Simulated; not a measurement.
Input

```
crystal:
  lattice:
    - [4.828673351, 0.0, 0.0]
    - [0.0, 4.828673351, 0.0]
    - [0.0, 0.0, 4.828673351]
  atoms:
    - { symbol: Ca, position: [0.5, 0.5, 0.0] }
    - { symbol: Ca, position: [0.0, 0.5, 0.5] }
    - { symbol: Ca, position: [0.5, 0.0, 0.5] }
    - { symbol: Ge, position: [0.0, 0.0, 0.0] }
    - { symbol: O, position: [0.5, 0.5, 0.5] }
basis:
  ecutwfc: 420
kpoints:
  mp_grid: { grid: [8, 8, 8] }
hamiltonian:
  xc: pbe
scf:
  occupations: { method: gaussian, width: 0.1 }
output:
  forces: true
  stress: true
  eigenvalues: true
  write_density: true
  write_potential: true
  elf: true
  volumetric_format: npy
```

Command:

```sh
dft run input.yaml --threads 1 --pin off --max-ram 2560MiB --backend cpu --events-out ev --progress --plain --runs-dir out
```

Below, planes, directions and counts refer to the conventional cell (a = 4.83 Å, b = 4.83 Å, c = 4.83 Å, α = 90.00°, β = 90.00°, γ = 90.00°).

Space group Pm-3m; changed on purpose from its base cell (volume × 1.06); computed pressure about −3 GPa in this cell.

The calculation used an electronic-structure code, DFT PBE, scalar-relativistic, plane waves, PAW.

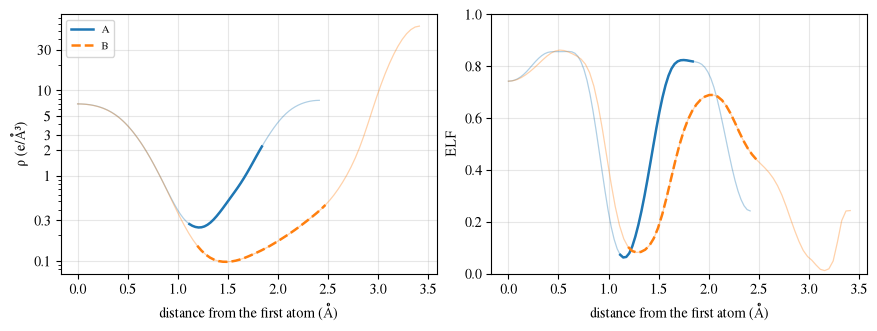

Ca$_{3}$GeO. Valence pseudo-density and ELF along straight lines between neighbouring atoms. Thin, pale parts lie inside the atomic spheres.

The density is the valence pseudo-density of a PAW calculation; it isn't the true density close to the nuclei.

### Which curve belongs to which contact (Ca–Ge and Ca–O)? The first atom named is at distance zero.

Curve A: Ca–O (2.41 Å): ρ is about 0.25 e/Å³ halfway; the ELF peaks at about 0.80 in the valence shell of O, 0.7 Å from its nucleus, and is about 0.10 at the midpoint; a closed-shell, largely ionic contact. Curve B: Ca–Ge (3.41 Å): ρ at the midpoint is about 0.11 e/Å³, with its minimum of 0.1 e/Å³ about 1.5 Å from Ca; the ELF peaks at about 0.70 in the valence shell of Ge, 1.4 Å from its nucleus, and drops to about 0.10 between the two atoms.

Cost: the PBE single point behind this (5 atoms in its input) took 9.6 s on one thread (processor not recorded). The program was a development build.
